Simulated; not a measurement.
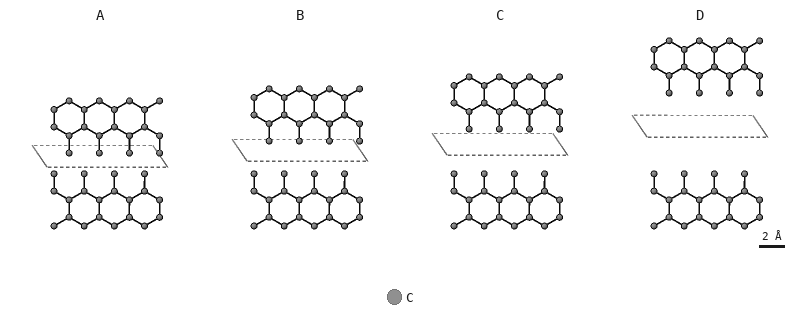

Frames of a one-coordinate scan of a crystal of C (P6/mmm). A ball-and-stick model of the layers on both sides of the dashed plane, seen from the side, nearly along that plane.

Theory: DFT PBEsol, scalar-relativistic, plane waves, PAW. Settings: plane-wave cutoff 420 eV; k-point mesh 7 × 24 × 6; occupations gaussian; smearing width 0.15 eV; no spin polarisation. Energies (free energies at the smearing named) are counted from the relaxed crystal.

### Which coordinate changes from frame to frame?

The crystal is pulled apart rigidly along the normal of the (1 0 1) plane of the conventional cell, at a cut between a plane of C below and one of C above, 0.69 Å apart. In the frames the opening is 1.00 Å (A), 2.00 Å (B), 3.00 Å (C), 6.00 Å (D). One cut stands in each cell, which starts 10.3 Å high; nothing is relaxed, and the dashed outline marks the cut. Their energies are 6.56 J/m², 7.35 J/m², 7.26 J/m², 7.25 J/m².

Time and hardware: 6 of the runs behind this (PBEsol single point; inputs of 10 atoms) needed 3.1 to 5.5 min of wall time each (median 4.2 min), on 2 threads of Arm Neoverse N1. The hosts were shared with other jobs. The program was a development build.
